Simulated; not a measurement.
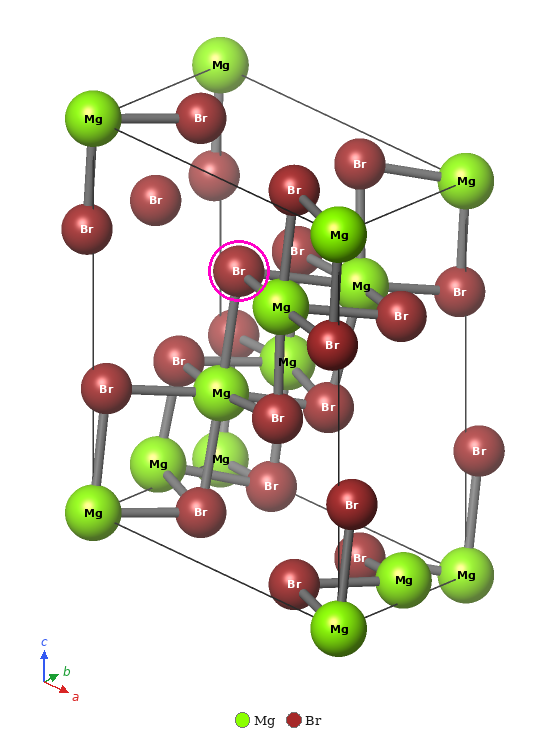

The figure gives a ball-and-stick picture of the atoms, viewed slightly off an axis. The unit cell is outlined; an atom on or near a face, edge or corner is repeated at each equivalent position.

Unit-cell dimensions: a = 6.684 Å, b = 6.951 Å, c = 8.297 Å, α = 90.00°, β = 105.14°, γ = 105.07°.

The composition is MgBr2.

**What are the neighbours of Mg?**

Six Br in a distorted octahedral arrangement at about 2.2 to 2.8 Å.

**What is the environment of the ringed atom?**

It is a bromine atom, bonded to three Mg in a trigonal pyramidal arrangement at about 2.3 to 2.7 Å.

**In how many dimensions do the bonds extend?**

The contacts within bonding distance build MgBr2 layers parallel to (10-1).

**What structure would it have without the distortion?**

It is a distorted form of a primitive hexagonal structure, space group P-3m1 (No. 164) within 0.60 Å: cadmium iodide (CdI₂, 1T) type.

The starting point was a structure as deposited in the Crystallography Open Database. The cell is a frame of a molecular-dynamics run on it. It was run through an electronic-structure code as a DFT input.

At this level of theory the cell isn't at rest (force components up to 2.5 eV/Å), so its distances can differ from those at equilibrium, the more so the softer the solid.
